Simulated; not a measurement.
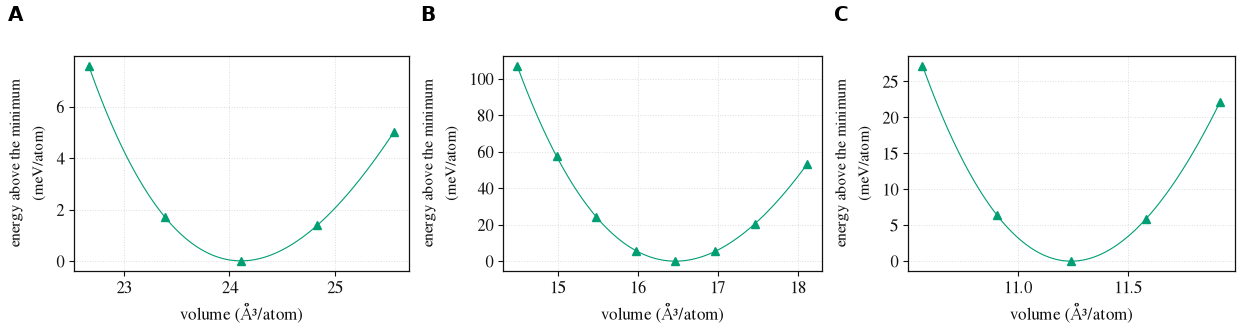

Each panel shows the energy above the minimum against volume for one of these solids: AlCo, Pm-3m (No. 221); Se, P3_221 (No. 154); Ti, P6/mmm (No. 191).

Computed with an electronic-structure code: third-order Birch-Murnaghan fit to density functional energies at scaled volumes of the given relaxed cell, shape and atoms relaxed at each volume (as far as symmetry leaves them free); energies count from the fitted minimum; plane waves with PAW datasets, Γ-centred k mesh. Level: PBEsol, no spin polarisation.

Question: Which panel belongs to which solid?

Answer: A is Se (energy above the minimum from 0.0 meV/atom to 7.6 meV/atom, V0 24.11 Å³/atom, B0 22.6 GPa); B is Ti (energy above the minimum from 0.0 meV/atom to 107.2 meV/atom, V0 16.47 Å³/atom, B0 120 GPa); C is AlCo (energy above the minimum from 0.0 meV/atom to 27.2 meV/atom, V0 11.24 Å³/atom, B0 194 GPa).

For AlCo, limits of the calculation: no spin polarisation, a magnetic state may lie lower.

For Se, limits of the calculation: a crossing between the sampled k points may be missed; pressure derivative unusual.

For Ti, limits of the calculation: lies under the reference phase in this functional.

Time and hardware: 18 of the runs behind this (inputs of 2 to 3 atoms) took 2 s to 2.2 min of wall time each (median 8.9 s), on 1 to 4 threads of various AMD EPYC, Arm Neoverse and Intel Xeon processors. The hosts were shared, so the times are rough. The program was a development build.
